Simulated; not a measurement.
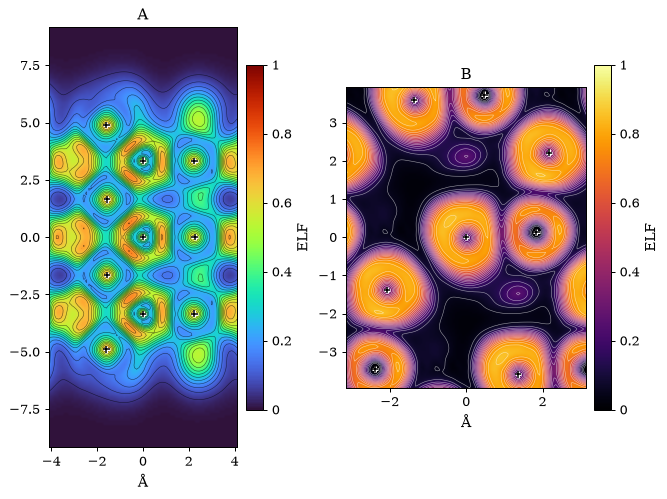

The ELF of 2 systems, each on a plane through atoms (crosses mark nuclei in the plane).

All numbers below come from DFT PBEsol, scalar-relativistic, plane waves, PAW.

System 1: SiNi (slab), the (11̄0) plane of the calculation cell, a cut from vacuum to vacuum. Computed without spin polarisation.

```yaml
crystal:
  lattice:
    - [5.08783, 0.00000, 0.00000]
    - [0.00000, 5.52783, 0.00000]
    - [0.00000, 0.00000, 25.07331]
  atoms:
    - { symbol: Si, position: [0.82605, 0.57430, 0.30165] }
    - { symbol: Si, position: [0.32605, 0.92570, 0.30165] }
    - { symbol: Ni, position: [0.98571, 0.18821, 0.30476] }
    - { symbol: Ni, position: [0.48571, 0.31179, 0.30476] }
    - { symbol: Si, position: [0.68101, 0.08680, 0.36672] }
    - { symbol: Si, position: [0.18101, 0.41320, 0.36672] }
    - { symbol: Ni, position: [0.50817, 0.68964, 0.36699] }
    - { symbol: Ni, position: [0.00817, 0.81036, 0.36699] }
    - { symbol: Si, position: [0.82090, 0.58504, 0.43306] }
    - { symbol: Si, position: [0.32090, 0.91496, 0.43306] }
    - { symbol: Ni, position: [0.98997, 0.18745, 0.43439] }
    - { symbol: Ni, position: [0.48997, 0.31255, 0.43439] }
    - { symbol: Si, position: [0.67762, 0.08259, 0.50000] }
    - { symbol: Si, position: [0.17762, 0.41741, 0.50000] }
    - { symbol: Ni, position: [0.51087, 0.68762, 0.50000] }
    - { symbol: Ni, position: [0.01087, 0.81238, 0.50000] }
    - { symbol: Si, position: [0.82090, 0.58504, 0.56694] }
    - { symbol: Si, position: [0.32090, 0.91496, 0.56694] }
    - { symbol: Ni, position: [0.98997, 0.18745, 0.56561] }
    - { symbol: Ni, position: [0.48997, 0.31255, 0.56561] }
    - { symbol: Si, position: [0.68101, 0.08680, 0.63328] }
    - { symbol: Si, position: [0.18101, 0.41320, 0.63328] }
    - { symbol: Ni, position: [0.50817, 0.68964, 0.63301] }
    - { symbol: Ni, position: [0.00817, 0.81036, 0.63301] }
    - { symbol: Si, position: [0.82605, 0.57430, 0.69835] }
    - { symbol: Si, position: [0.32605, 0.92570, 0.69835] }
    - { symbol: Ni, position: [0.98571, 0.18821, 0.69524] }
    - { symbol: Ni, position: [0.48571, 0.31179, 0.69524] }
```

System 2: Ta$_{2}$O$_{5}$, the (11̄0) plane of the conventional cell. Space group C2; a structure from a database of computed crystals, not necessarily the ambient phase; changed on purpose from its base cell (strain -0.015 along x and y, -0.030 along z, atoms carried along); not relaxed (largest force 1.4 eV/Å); computed pressure about 20 GPa in this cell.

Q: Match each panel to its system.

A: Panel A is system 1, SiNi: the plane holds Ni and Si. Si–Ni (2.22 Å): the ELF peaks at about 0.70 in the valence shell of Si, 0.8 Å from its nucleus, and is about 0.50 at the midpoint. Panel B is system 2, Ta$_{2}$O$_{5}$: the plane holds Ta and O. Ta–O (1.85 Å): the ELF peaks at about 0.80 in the valence shell of O, 0.6 Å from its nucleus, and drops to about 0.30 between the two atoms.

Wall times: PBEsol single point (7 atoms), 23 s on 2 threads; PBEsol relaxation (28 atoms), 8.1 min on 4 threads. They ran on Intel Xeon Platinum 8259CL (Skylake/Cascade Lake). Launch command of the longer: `dft run input.yaml --threads 4 --pin off --max-ram 10240MiB --backend cpu --events-out ev --progress --plain --runs-dir out`. The times give a sense of scale, and aren't a controlled comparison. The hosts were shared, so the times are rough. The program was a development build.
